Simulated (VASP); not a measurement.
# A series of single points on TlSbS2

System: TlSbS2 (P4/mmm, 4 atoms in the cell).
Method: Kohn-Sham DFT of a periodic cell, PBE, VASP PAW PBE potentials, recommended, no spin polarisation (VASP 6.6.1).

The 7 runs differ only in the geometry, by an even scaling of the cell at fixed fractional positions. The structure derives from a Materials Project entry.

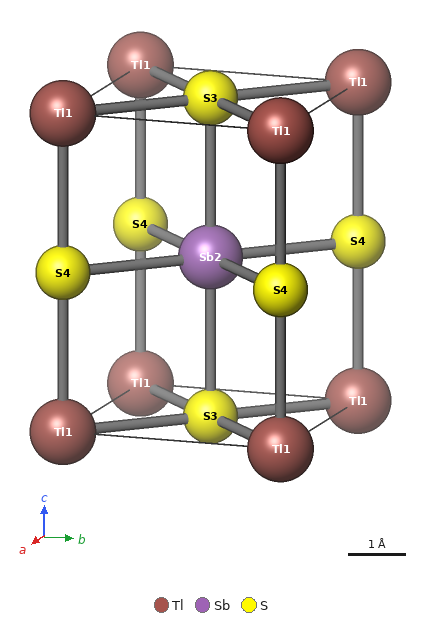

Figure 1. The structure of run 4 (ball-and-stick view of the cell of the calculation, seen slightly off an axis; atoms are numbered from 1 in the order of the input).

## INCAR of run 4
```
ALGO = Normal
EDIFF = 1E-7
ENCUT = 520
GGA = PE
ISIF = 2
ISMEAR = -1
LASPH = T
LCHARG = T
LELF = T
LREAL = F
LVHAR = T
LWAVE = F
NBANDS = 23
NELM = 100
PREC = Accurate
SIGMA = 0.05
```

## KPOINTS of run 4
```
k-points
0
Gamma
  7 7 5
```

## POSCAR of run 4
```
TlSbS2
1.0
    4.1227010000      0.0000000000      0.0000000000
    0.0000000000      4.1227010000      0.0000000000
    0.0000000000      0.0000000000      5.8267790000
Tl Sb S
1 1 2
Direct
    0.0000000000      0.0000000000      0.0000000000
    0.5000000000      0.5000000000      0.5000000000
    0.5000000000      0.5000000000      0.0000000000
    0.0000000000      0.0000000000      0.5000000000
```

Command:
```bash
cat potpaw_PBE.64/Tl_d/POTCAR potpaw_PBE.64/Sb/POTCAR potpaw_PBE.64/S/POTCAR > POTCAR
mpirun -np 1 vasp_std > vasp.out
```

Lattice vectors (Å) and fractional positions of run 4:
```
   4.122701    0.000000    0.000000
   0.000000    4.122701    0.000000
   0.000000    0.000000    5.826779
Tl  0.000000  0.000000  0.000000
Sb  0.500000  0.500000  0.500000
S   0.500000  0.500000  0.000000
S   0.000000  0.000000  0.500000
```

Run 2 has the same physical settings and fractional positions; its lattice vectors (Å) are:
```
   4.066982    0.000000    0.000000
   0.000000    4.066982    0.000000
   0.000000    0.000000    5.748029
```

## Results, with one run withheld

```tsv
run	volume per atom (Å³)	free energy per atom, from the lowest run given (meV)	pressure (GPa)
1	23.273	16.19	3.74
2	23.769	?	?
3	24.264	1.50	1.02
4	24.759	0.00	−0.12
5	25.254	1.84	−1.14
6	25.749	6.66	−2.05
7	26.244	14.15	−2.86
```

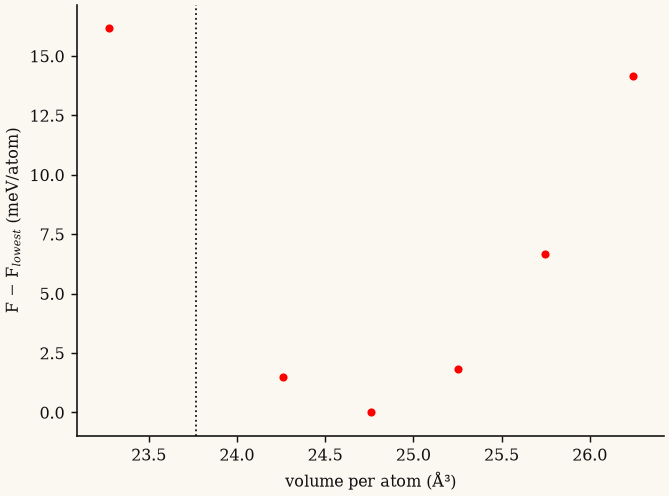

Figure 2. Free energy per atom of the runs given; the dotted line marks run 2.

Estimate the energy of run 2 from the others.

A cubic polynomial in V^(−2/3) (the Birch–Murnaghan form), fitted to the 6 runs given, misses them by under 0.01 meV per atom. With x = V^(−2/3) − 0.11730 Å⁻², it reads F = 0.1806 − 715.24 x + 6.7678e+05 x² + 1.8293e+06 x³ (meV per atom). At run 2 it gives 6.74 meV per atom, and the run itself gives 6.75. The slope of the fit gives a pressure −dF/dV of 2.35 GPa there, and the run prints 2.30 GPa. The fit has its minimum at 24.725 Å³ per atom, where V d²F/dV² gives 54.4 GPa. Cell shape and fractional positions are held, so this is the stiffness under even scaling; the relaxed bulk modulus wasn't computed.

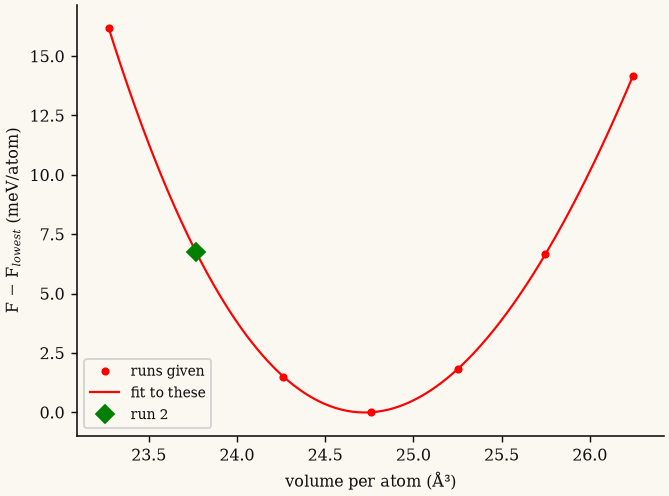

Figure 3. The fit and the withheld run.

## OSZICAR and lines of OUTCAR (run 2)
```
N       E                     dE             d eps       ncg     rms          rms(c)
DAV:   1     0.157635879578E+03    0.15764E+03   -0.13206E+04  1388   0.113E+03
DAV:   2    -0.623784436894E+01   -0.16387E+03   -0.15626E+03  1724   0.235E+02
DAV:   3    -0.156507339492E+02   -0.94129E+01   -0.92276E+01  1695   0.524E+01
DAV:   4    -0.157774376939E+02   -0.12670E+00   -0.12660E+00  1548   0.697E+00
DAV:   5    -0.157796416369E+02   -0.22039E-02   -0.22039E-02  1712   0.968E-01    0.103E+01
DAV:   6    -0.150080334201E+02    0.77161E+00   -0.39523E+00  1507   0.608E+00    0.722E+00
DAV:   7    -0.150042780685E+02    0.37554E-02   -0.43359E-01  1499   0.296E+00    0.402E+00
DAV:   8    -0.150056177579E+02   -0.13397E-02   -0.36995E-02  1528   0.103E+00    0.774E-01
DAV:   9    -0.150062640867E+02   -0.64633E-03   -0.45200E-03  1618   0.406E-01    0.197E-01
DAV:  10    -0.150064719722E+02   -0.20789E-03   -0.78000E-04  1569   0.164E-01    0.969E-02
DAV:  11    -0.150065464021E+02   -0.74430E-04   -0.65935E-05  1590   0.464E-02    0.444E-02
DAV:  12    -0.150065854595E+02   -0.39057E-04   -0.60957E-05  1485   0.432E-02    0.109E-02
DAV:  13    -0.150065858481E+02   -0.38868E-06   -0.20233E-06  1697   0.865E-03    0.637E-03
DAV:  14    -0.150065865827E+02   -0.73456E-06   -0.13192E-06  1492   0.624E-03    0.567E-03
DAV:  15    -0.150065866331E+02   -0.50369E-07   -0.54961E-08  1082   0.178E-03
   1 F= -.15006587E+02 E0= -.15001431E+02  d E =-.103115E-01
[... from OUTCAR:]
  free energy    TOTEN  =       -15.00658663 eV
  energy without entropy =      -14.99627512  energy(sigma->0) =      -15.00143088
 E-fermi :   6.6260     XC(G=0):  -9.9410     alpha+bet :-11.6248
  free  energy   TOTEN  =       -15.0065866331 eV
  energy  without entropy=      -14.9962751198  energy(sigma->0) =      -15.00143088
```

Notes: Spin–orbit coupling is left out, which matters for Tl.

Wall times with 4 atoms in the input: PBE single point, 51 s; PBE equation of state (6 runs), 50 to 55 s each. They ran on one MPI rank of Intel Xeon Platinum 8488C (Sapphire Rapids). The times give a sense of scale, and aren't a controlled comparison. The hosts were shared with other jobs, which can slow a run.
